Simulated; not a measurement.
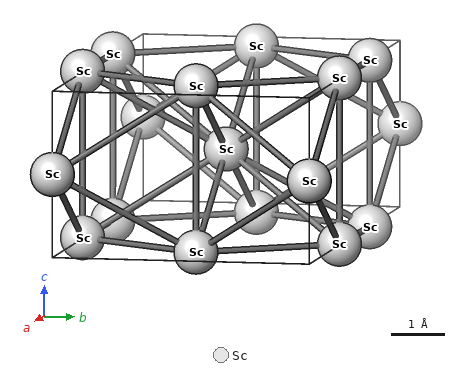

This is a symmetric starting cell of Sc. A ball-and-stick model of the conventional cell (2 times the calculation's cell), seen slightly off an axis. Lengths and directions refer to the drawn axes.

The calculation used DFT PBEsol, scalar-relativistic, plane waves, PAW. (plane-wave cutoff 420 eV; k-point mesh 10 × 10 × 14; occupations gaussian; smearing width 0.1 eV; no spin polarisation)

Now this is done to it. The cell is strained by +3.8 % along b, +2.7 % along [1 0 3], +2.0 % along [1 0 −2] (volume +8.8 %) and atoms are displaced by 0.13 Å relative to the cell: Sc1 0.13 Å in a general direction near [−1 0 3]. No relaxation follows. The starting cell wasn't computed here and needn't be at equilibrium, so the pressure needn't be due to the change alone.

Input
```yaml
crystal:
  lattice:
    - [4.5054302432, -2.5963522608, 0.0148416452]
    - [4.5054302432, 2.5963522608, 0.0148416452]
    - [0.0072307811, 0.0, 3.2770127168]
  atoms:
    - { symbol: Sc, position: [0.3278821823, 0.3278821823, 1.0304088327] }
    - { symbol: Sc, position: [0.0, 0.0, 0.5] }
    - { symbol: Sc, position: [0.6721178177, 0.6721178177, -0.0304088327] }
basis:
  ecutwfc: 420
kpoints:
  mp_grid: { grid: [10, 10, 14] }
hamiltonian:
  xc: pbesol
scf:
  occupations: { method: gaussian, width: 0.1 }
output:
  forces: true
  stress: true
  eigenvalues: true
  populations: true
```

Launched with:
```bash
dft run input.yaml --threads 1 --pin off --max-ram 1331MiB --backend cpu --events-out ev --progress --plain --runs-dir out
```

### What does the calculation give for the changed structure?

The pressure is −4.1 GPa (not all of it need come from the change, since the unchanged cell can be under pressure at this level too). The principal stresses (compression positive) are −3.6 GPa along b, −4.0 GPa roughly along c, −4.5 GPa along [1 0 1]. The largest forces, 0.37 eV/Å, act on Sc1 and Sc3; on Sc3 it points along [−1 0 1]. The forces point partly back along the displacements (cosine −0.68). Some distances before and after: Sc–Sc 3.305 → 3.484 Å, Sc–Sc 2.938 → 3.107 Å, Sc–Sc 3.334 → 3.436 Å, Sc–Sc 3.319 → 3.397 Å. The space group stays C2/m (No. 12).

Drawn alike, the variant:

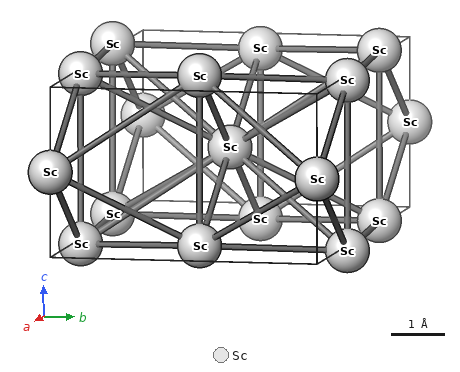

Cost: the PBEsol single point behind this (3 atoms in its input) took 71 s of wall time on one thread (processor not recorded). The program was a development build.
